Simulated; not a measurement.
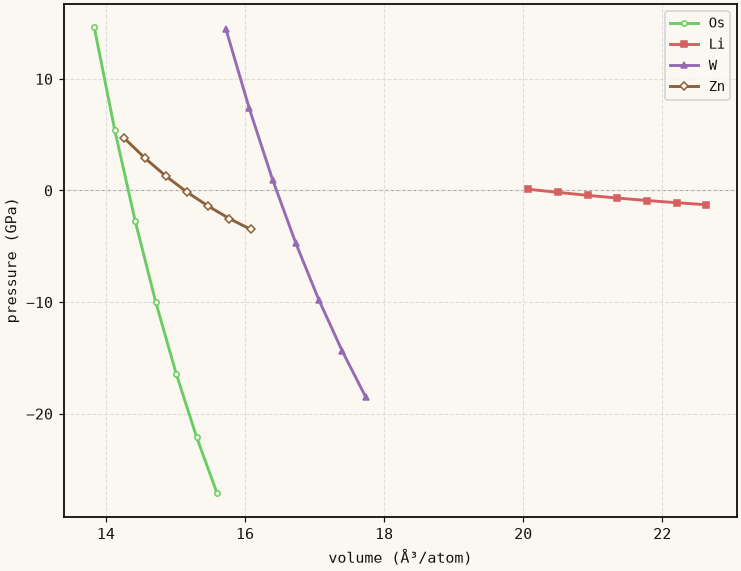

The plot gives the computed pressure against volume, with one curve for each element, for Li, Os, W and Zn (all in space group Fm-3m (No. 225)).

Calculation: all-electron LAPW DFT, no spin polarisation; energies at scaled volumes of the given cell, shape and fractions fixed, counted from the fit's minimum, third-order Birch-Murnaghan fit. Level: PBE.

occupations Fermi–Dirac; smearing width 0.05 eV; potentials all electron LAPW, scalar relativistic.

Settings that differ: Os: k mesh 12×12×12; Li: k mesh 10×10×10; W: k mesh 11×11×11; Zn: k mesh 12×12×12.

**Order the curves by fitted equilibrium volume, smallest first.**

Os 14.319, Zn 15.134, W 16.451, Li 20.230 Å³/atom.

**Order the curves by fitted bulk modulus, smallest first.**

Li 13.5, Zn 67.7, W 290.9, Os 389.8 GPa.

**For Os: what does the pressure do across the range?**

It falls from 14.61 GPa at volume 13.83 Å³/atom to −27.14 GPa at 15.60 Å³/atom, and changes sign near 14.32 Å³/atom.

**For Li: how does the pressure vary with volume?**

It falls from 0.11 GPa at volume 20.07 Å³/atom to −1.28 GPa at 22.64 Å³/atom, and changes sign near 20.24 Å³/atom.

**For W: what does the pressure do across the range?**

It falls from 14.44 GPa at volume 15.73 Å³/atom to −18.49 GPa at 17.73 Å³/atom, and changes sign near 16.45 Å³/atom.

Cost: 4 timed runs behind this (PBE equation of state) took 5.2 to 77 s of wall time each, on one thread of various Arm Neoverse and Intel Xeon processors. The hosts were shared, and the program was a development build.
